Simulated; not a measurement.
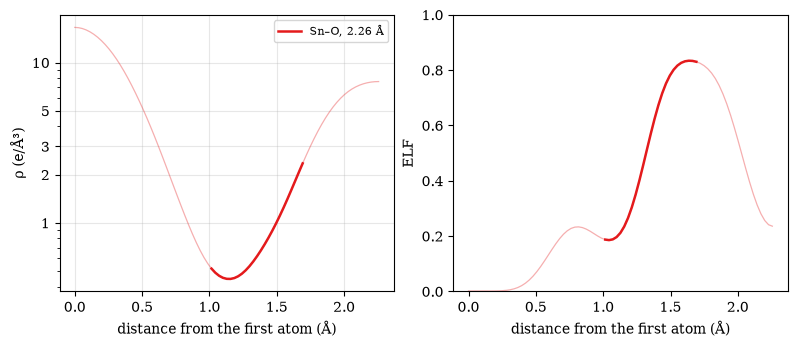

The picture shows: SnO. Valence charge density (pseudo) and electron localisation function along straight lines between neighbouring atoms. Thin, pale parts lie inside the atomic spheres.

Space group P4/nmm; a cell that goes back to a database of computed crystals (as listed there, or changed since), not necessarily the ambient phase; not relaxed (largest force 0.4 eV/Å); computed pressure about −4 GPa in this cell.

These are results of Kohn-Sham DFT of a periodic cell, PBEsol, built-in PAW, not measurements.

Core electrons are frozen (PAW), and the valence fields are smoothed inside the atomic spheres.

```
Sn O
1.0
     3.86388    0.00000    0.00000
     0.00000    3.86388    0.00000
     0.00000    0.00000    4.95122
Sn O
2 2
Direct
  0.50000 0.00000 0.76463
  0.00000 0.50000 0.23537
  0.00000 0.00000 0.00000
  0.50000 0.50000 0.00000
```

Q: What can be read from the curves?

A: Sn–O (2.26 Å): ρ is about 0.45 e/Å³ halfway; the ELF peaks at about 0.85 in the valence shell of O, 0.6 Å from its nucleus, and is about 0.20 at the midpoint; no shared electron pair shows on this line.

Timing: a run of the PBEsol single point behind this (4 atoms in its input) took 3.4 s of wall time on one thread of Intel Xeon at 2.3 GHz, with a peak memory of 0.4 GiB. The command was `dft run input.yaml --threads 1 --pin off --max-ram 3584MiB --backend cpu --events-out ev --progress --plain --runs-dir out`. The host was shared, so the time is rough. The program was a development build.
